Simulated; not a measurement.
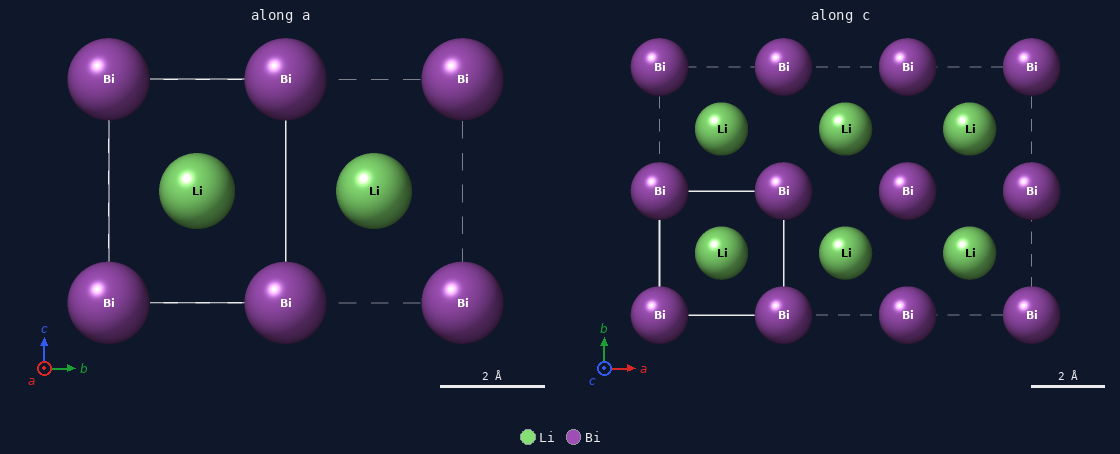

Spheres-only representation of a periodic structure, projected along the a axis and along the c axis. The solid frame is a single simulation cell within a 3×2×1 block.

Full input:
```yaml
crystal:
  lattice:
    - [3.4132676977, 0.0, 0.0]
    - [0.0, 3.4132676977, 0.0]
    - [0.0, 0.0, 4.3107598027]
  atoms:
    - { symbol: Li, position: [0.5, 0.5, 0.5] }
    - { symbol: Bi, position: [0.0, 0.0, 0.0] }
basis:
  ecutwfc: 420
kpoints:
  mp_grid: { grid: [12, 12, 10] }
hamiltonian:
  xc: pbe
scf:
  occupations: { method: gaussian, width: 0.1 }
output:
  forces: true
  stress: true
  eigenvalues: true
  populations: true
  write_density: true
  write_potential: true
  elf: true
  volumetric_format: npy
```
Run as:
```sh
dft run input.yaml --threads 1 --pin off --max-ram 1331MiB --backend cpu --events-out ev --progress --plain --runs-dir out
```

Results below were computed with DFT PBE, scalar-relativistic, plane waves, PAW; the settings were an energy cutoff of 420 eV, Brillouin-zone sampling on a 12×12×10 mesh, Gaussian smearing of 0.1 eV, no spin polarisation.

Question: Does it come out as a metal, or with a gap?

Answer: No gap: in this calculation bands cross the Fermi level.

Question: Under what pressure is the structure?

Answer: The computed pressure is -1.4 GPa (stretched: it would shrink).

The model was built from a structure listed in the Materials Project. The cell was then strained or its atoms displaced on purpose. It was run through an electronic-structure code as a DFT input.

Timing: the PBE single point behind this (2 atoms in its input) took 19 s of wall time on one thread (processor not recorded). The program was a development build.
